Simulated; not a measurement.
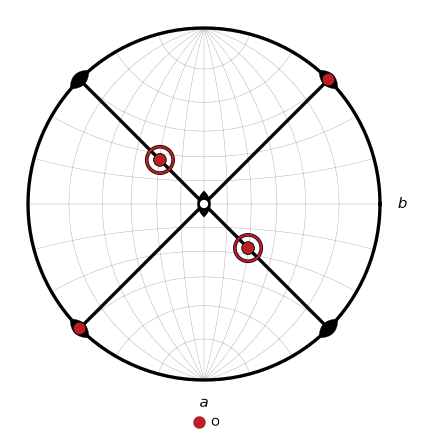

For WO₂, the input geometry of an electronic-structure calculation (not necessarily at equilibrium): directions from one tungsten atom at (0, 0, 0) to its bonded neighbours, in stereographic projection down c (filled: above the plane of the page or in it, open: below). The drawing is computed from the coordinates (standard cell, symmetry found to 0.002 Å).

Neighbours are counted up to 2.58 Å for O. The symmetry elements of the site are drawn in: heavy lines are mirror planes (a heavy rim: a mirror in the plane of the page); lens, triangle, square and hexagon are 2-, 3-, 4- and 6-fold axes, a lens in an open square is −4, a triangle in an open hexagon −6; thin dashed diameters join the ends of axes that lie in the page; a small open circle marks inversion.

```
CELL_PARAMETERS angstrom
4.72367 0.00000 0.00000
0.00000 4.72367 0.00000
0.00000 0.00000 3.26463
ATOMIC_POSITIONS crystal
W 0.00000 0.00000 0.00000
W 0.50000 0.50000 0.50000
O 0.80211 0.80211 0.50000
O 0.69789 0.30211 0.00000
O 0.19789 0.19789 0.50000
O 0.30211 0.69789 0.00000
```

How many neighbours are there, and at what angles?

6: 2 O at 2.02 Å, 4 O at 2.10 Å. Angles between bonds: 78° (2×), 90° (8×), 102° (2×), 180° (3×).

What is the site's symmetry in the crystal?

Point group mmm (D2h), order 8: three twofold axes, three mirror planes, an inversion centre. In P4₂/mnm, No. 136 this is Wyckoff position 2a.

The PBE+U single point behind this (6 atoms in its input) took 5.9 min of wall time on one thread of Arm Neoverse V1, with a peak memory of 1.8 GiB. Launch command: `dft run input.yaml --threads 1 --pin off --max-ram 2560MiB --backend cpu --events-out ev --progress --plain --runs-dir out`. The host was shared, so the time is rough. The program was a development build.
